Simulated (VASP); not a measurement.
La2O3

Input

```
SYSTEM = La2O3
  ALGO = Normal
  EDIFF = 1E-7
  ENCUT = 520
  GGA = PE
  ISIF = 2
  ISMEAR = 0
  LASPH = .True.
  LCHARG = .True.
  LELF = .True.
  LREAL = .False.
  LVHAR = .True.
  LWAVE = .False.
  NBANDS = 28
  NELM = 100
  PREC = Accurate
  SIGMA = 0.01
```

Launched as:

```sh
cat potpaw_PBE.64/La/POTCAR potpaw_PBE.64/O/POTCAR > POTCAR
mpirun -np 1 vasp_std > vasp.out
```

Below, planes, directions and counts refer to the conventional cell (a = 6.37 Å, b = 6.37 Å, c = 3.29 Å, α = 90.00°, β = 90.00°, γ = 120.00°).

Space group P6/mmm (the symbol depends on the tolerance); a cell that goes back to a database of computed crystals (as listed there, or changed since), not necessarily the ambient phase.

All numbers below come from VASP 6.6.1, Kohn-Sham DFT of a periodic cell, PBE, VASP PAW PBE potentials, recommended.

What will maps of the valence pseudo-density and electron localisation function show?

La–O (2.47 Å): ρ is about 0.42 e/Å³ halfway; the ELF is about 0.20 at the midpoint (a largely ionic contact).

Metal or insulator at this level of theory?

It is gapped, with a Kohn–Sham gap of 1.6 eV on the k-point mesh, an upper bound to the gap of this method.

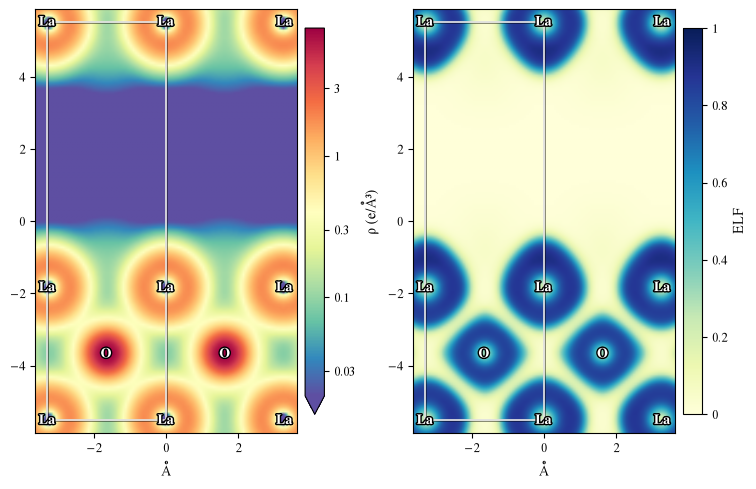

Computed valence pseudo-density and electron localisation function on the (110) plane of the conventional cell, in this order. 

The density is the valence pseudo-density of a PAW calculation; it isn't the true density close to the nuclei.

Cost: the PBE single point behind this (5 atoms in its input) took 73 s of wall time on one MPI rank of Intel Xeon Platinum 8488C (Sapphire Rapids). The host was shared with other jobs, which can slow a run.
